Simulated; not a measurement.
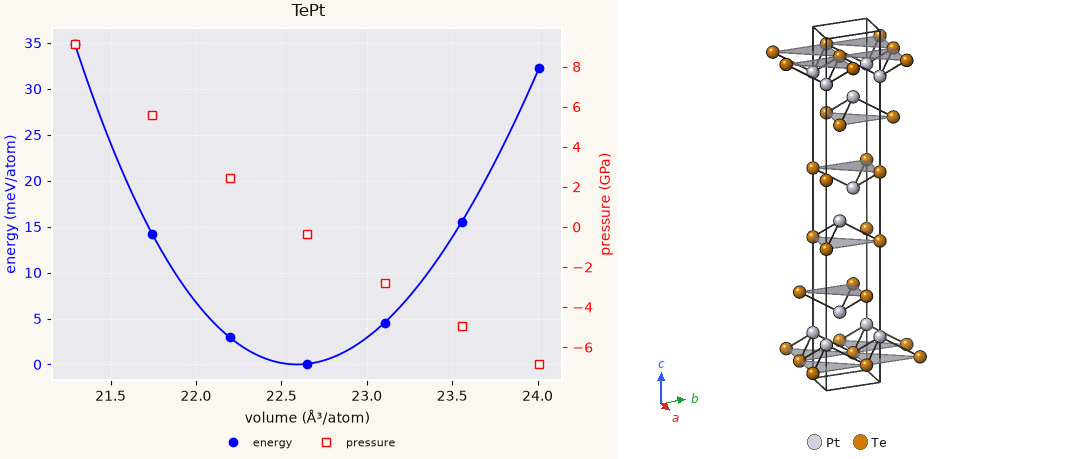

Method: plane-wave DFT, no spin polarisation; energies at scaled volumes of the given cell, shape and fractions fixed, counted from the fit's minimum, third-order Birch-Murnaghan fit. Level: PBEsol.

```
       setting        value
        k mesh        8×8×8
   occupations  Fermi–Dirac
smearing width      0.05 eV
    potentials   built-in PAW
   wave cutoff       420 eV
density cutoff      1680 eV
```

Cell as given: a = 7.043 Å, b = 7.043 Å, c = 7.043 Å, α = 32.68°, β = 32.68°, γ = 32.68°; 4 atoms.

Caption: Energy and pressure against volume for TePt, space group R-3m (No. 166). The conventional cell is drawn beside the plot.

A third-order Birch–Murnaghan fit gives V0 = 22.59 Å³/atom, B0 = 132 GPa and B′ = 5.2. The energy is 34.84 meV/atom at volume 21.29 Å³/atom and 32.29 meV/atom at 24.01 Å³/atom; the lowest computed point is at volume 22.65 Å³/atom (0.06 meV/atom), in a single well. The pressure falls from 9.11 GPa at volume 21.29 Å³/atom to −6.86 GPa at 24.01 Å³/atom, and changes sign near 22.60 Å³/atom.

Caveats: spin-orbit coupling left out, heavy elements; the atomic fractions, and in a volume scan the shape, are frozen while scaling, which makes layered, chain and framework solids too stiff.

Time and hardware: a run of the PBEsol equation of state behind this (4 atoms in its input) took 59 s of wall time on one thread of Intel Xeon at 2.3 GHz. The host was shared, so the time is rough. The program was a development build.
